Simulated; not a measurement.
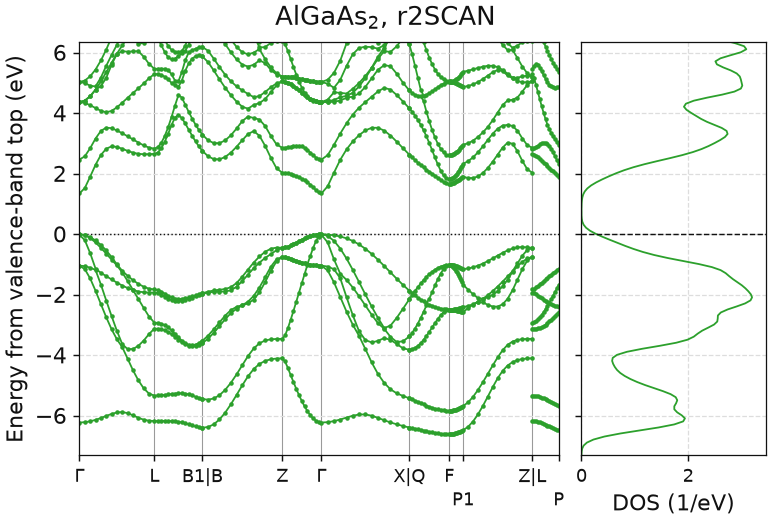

Band structure and density of states of AlGaAs₂, space group R3m (No. 160), 4 atoms in the primitive cell (a = 4.011 Å, c = 19.638 Å (hexagonal axes)). Method: r2SCAN, built-in PAW, no spin polarisation, no spin-orbit coupling, 8×8×8 k mesh, 500 eV cutoff. Energies are counted from the top of the valence band. The DOS curve is built from the levels of the k mesh with Gaussians 0.55 eV wide, which also blur the band edges; ripples of that width can come from the mesh.

The bands leave a gap. The gap along this path is 1.34 eV and direct: both edges lie at Γ. Two bands meet at the valence-band top at Γ: it is doubly degenerate (spin aside). The next level lies only 0.02 eV lower. The top valence band spans 2.1 eV and the lowest conduction band 2.6 eV. The direct gaps are 1.34 eV at Γ, 3.05 eV at P1 and 4.48 eV at L.

Spin-orbit coupling is left out, which matters for As. The PAW data sets were made with another functional. LDA, GGA and most meta-GGA functionals understate gaps. The cell comes from a database of computed structures, and whether it is the stable form of this composition wasn't checked. In reduced coordinates of the cell that was run, L is (0.5, 0, 0), B1 is (0.5, 0.188, −0.188), B is (0.812, 0.5, 0.188), Z is (0.5, 0.5, 0.5), X is (0.344, 0, −0.344), Q is (0.656, 0.344, 0), F is (0.5, 0.5, 0), P1 is (0.656, 0.656, 0.188) and P is (0.812, 0.344, 0.344).

Run time: the r2SCAN band structure behind this (4 atoms in its input) took 23 s of wall time on 2 threads of Intel Xeon 6975P-C (Granite Rapids), with a peak memory of 0.68 GiB. Launch command: `dft run input.yaml --threads 2 --pin off --max-ram 5632MiB --backend cpu --events-out ev --progress --plain --runs-dir out`. The host was shared, so the time is rough. The program was a development build.
